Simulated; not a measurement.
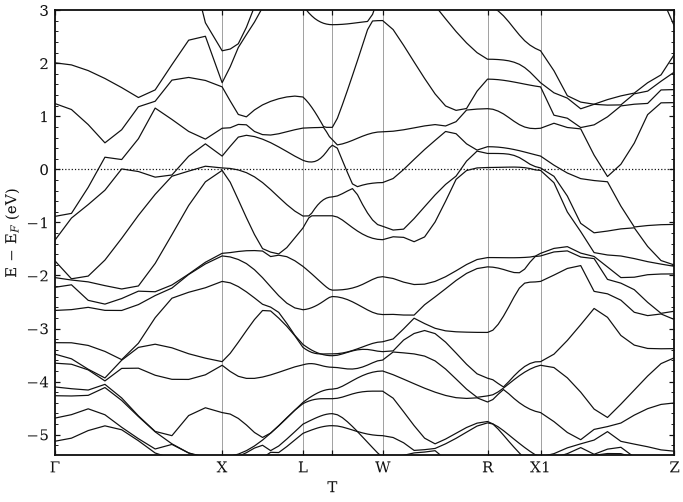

Write a caption that states what the plot shows.

Band structure of MoPd$_{2}$, space group Immm (No. 71), 3 atoms in the primitive cell (a = 4.76 Å, b = 4.76 Å, c = 4.76 Å, α = 146.49°, β = 131.10°, γ = 60.59°). Level of theory: LDA, all-electron LAPW, no spin polarisation, no spin-orbit coupling, 12×12×12 k mesh, Fermi-Dirac smearing of 0.05 eV. Energies are counted from the Fermi level. The path runs straight from each named point to the next.

A metal: bands cross the Fermi level along this path. At Γ the nearest levels lie 0.89 eV below and 1.24 eV above the Fermi level.

The cell is at −11 GPa in this functional. The cell comes from a database of computed structures, and whether it is the stable form of this composition wasn't checked. Bands are joined in order of energy, so crossings between the computed points show as kinks or gaps. In reduced coordinates of the cell that was run, X is (−0.278, 0.278, 0.278), L is (−0.085, 0.085, 0.47), T is (0, 0, 0.5), W is (0.25, 0.25, 0.25), R is (0, 0.5, 0), X1 is (0.278, 0.722, −0.278) and Z is (0.5, 0.5, −0.5).

The LDA band structure behind this (3 atoms in its input) took 3.3 min (wall time) on 2 threads of Intel Xeon at 2.5 GHz (Skylake/Cascade Lake), with a peak memory of 1.5 GiB. The command was `dft run input.yaml --threads 2 --pin off --max-ram 8192MiB --backend cpu --events-out ev --progress --plain --runs-dir out`. The host was shared, and the program was a development build.
